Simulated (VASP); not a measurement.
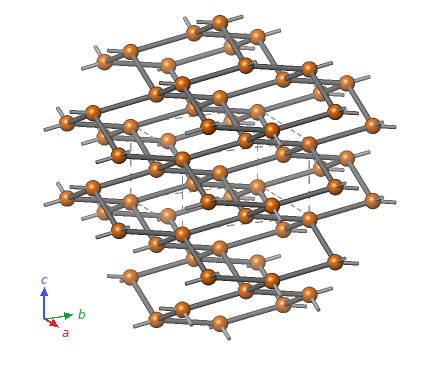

A cut-out of a periodic net derived from a crystal structure. Nodes are coloured by topological kind. Short stubs are edges that leave the cut-out.

### What net is this?

A uninodal 4-connected, three-periodic net. It is the dia net, known from diamond, zinc blende and cristobalite.

### Give point symbol and coordination sequence.

6^6, sequence 4, 12, 24, 42, 64, 92.

Origin of the net. GaAs (space group Imm2, No. 44). Coordinates: a cell listed in the Materials Project, as set up for an electronic-structure calculation. Bonds are taken as As–Ga below 2.9 Å. The graph is simplified in the usual way: terminal and isolated atoms are pruned, two-connected atoms become edges. As and Ga are 4-connected nodes.

The PBE single point behind this (2 atoms in its input) took 91 s on one MPI rank of Intel Xeon Platinum 8488C (Sapphire Rapids). Command: `mpirun -np 1 vasp_std > vasp.out`. The host was shared with other jobs, which can slow a run.
